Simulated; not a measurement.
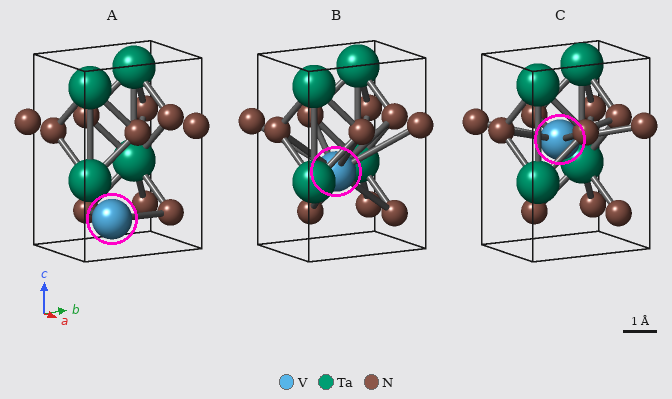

3 geometries from a converged minimum-energy path of a defect cell of composition Ta4VN6 (11 atoms in the cell), shuffled. A ball-and-stick model of the simulation cell (origin moved), seen slightly off an axis. The moving atom is ringed, with any periodic copies. Bonds to atoms that aren't drawn are left out.

The calculation used DFT PBE, scalar-relativistic, plane waves, PAW. Set-up: plane-wave cutoff 420 eV; k-point mesh 5 × 5 × 4; Gaussian smearing 0.1 eV; spin collinear; 5 movable images; climbing image.

Question: One of them is the converged climbing image. Which?

Answer: B. In order along the path, whose images run from 0 to 6: C (image 1, +0.33 eV), B (image 3, +1.51 eV), A (image 6, 0.00 eV). The V atom travels furthest, 2.92 Å from end to end, along −c, on a straight line. At the highest image its nearest neighbour (N) is 3.02 Å away, against 2.63 Å at the start.

Limits of the set-up: the periodic images lie only 5.3 Å apart, so the values are limited by the cell's size.

Time and hardware: the PBE path search behind this (11 atoms in its input) needed 37 min of wall time on 4 threads of Intel Xeon at 2.5 GHz (Skylake/Cascade Lake), with a peak memory of 3.4 GiB. The host was shared, and the program was a development build.
